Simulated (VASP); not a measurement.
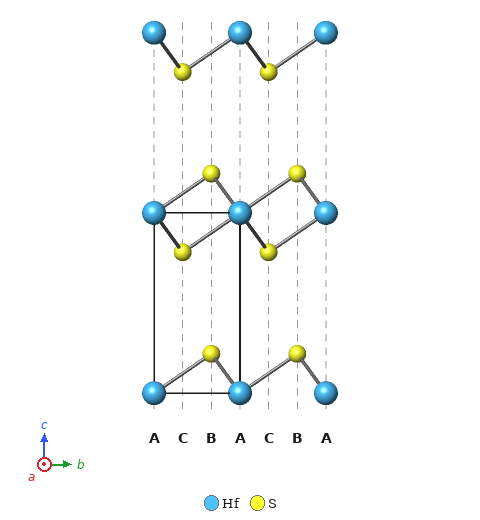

Projection along an edge of the hexagonal mesh, stacking direction c upwards. The dashed lines mark the three columns A (0, 0), B (1/3, 2/3) and C (2/3, 1/3). The sequence starts with the first layer at or above the cell's origin.

System HfS2; source of the atomic positions: coordinates from a relaxation with VASP, VASP Kohn-Sham DFT of a periodic cell, PBE, VASP PAW PBE potentials, gw.

### Read off the stacking sequence over one period.

Hf(A) – S(B) – S(C) (three layers in 6.63 Å).

### How are the S layers alone stacked?

S layers alone: BC, the hexagonal close-packed type.

### Which positions between or in the S layers do the other atoms fill?

Hf: one octahedral site in each hexagonal cell. One of the two gaps between S layers is empty, 3.74 Å wide.

### What short polytype symbol fits?

Polytype symbol 1T, the symbol of a layered MX2 polytype (number of slabs in the repeat and lattice).

Heights of the layers:

```csv
layer,atoms (column),height (Å),to next (Å)
1,Hf(A),0.00,1.45
2,S(B),1.45,3.74
3,S(C),5.18,1.45
```

Cost: the PBE cell relaxation behind this (3 atoms in its input) took 20 min (wall time) on one MPI rank of Intel Xeon Platinum 8375C (Ice Lake). The command was `mpirun -np 1 vasp_std > vasp.out`. The host was shared with other jobs.
